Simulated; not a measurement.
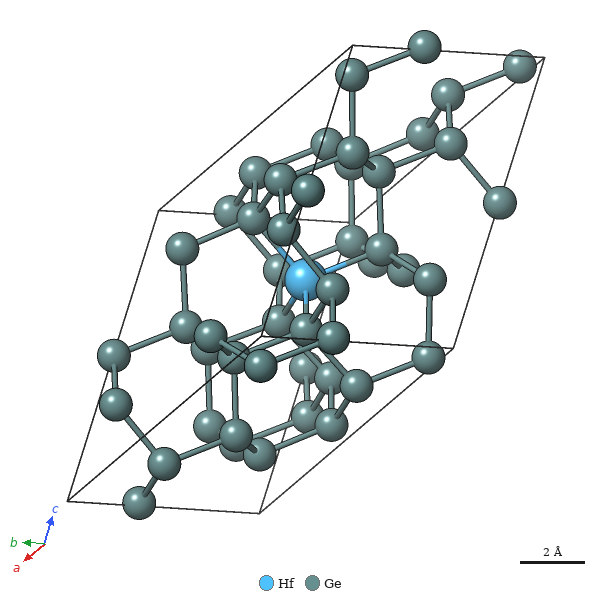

Drawn in the ball-and-stick manner and seen from a general direction. The frame is the supercell; atoms at its boundary are shown with their periodic copies. The host is Ge, in a cell of 32 sites, and the cell is neutral.

**Describe the defect.**

Hafnium on a germanium site (a substitutional impurity). It is bonded to four Ge in a tetrahedral arrangement at about 2.6 Å.

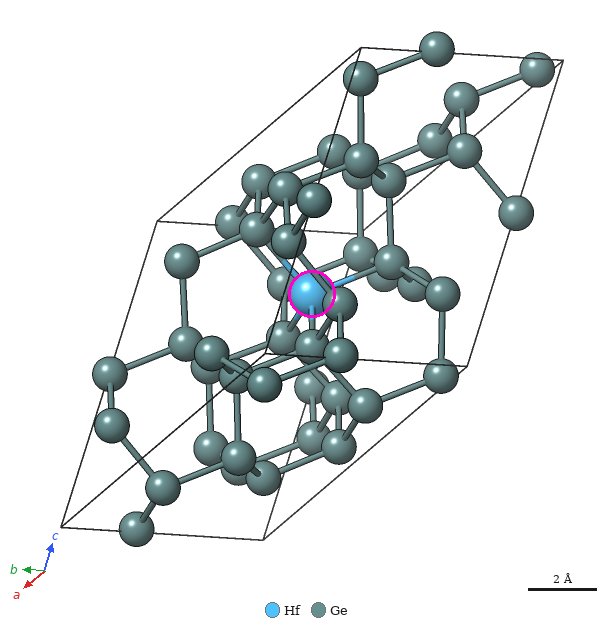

The same cell with a ring at the defect's site.

The atoms were relaxed in the host's cell with DFT PBEsol, scalar-relativistic, plane waves, PAW.

Run time: the PBEsol relaxation behind this (32 atoms in its input) took 7.8 min of wall time on 4 threads of Arm Neoverse V2, with a peak memory of 4.4 GiB. The machine was shared, and the program was a development build.
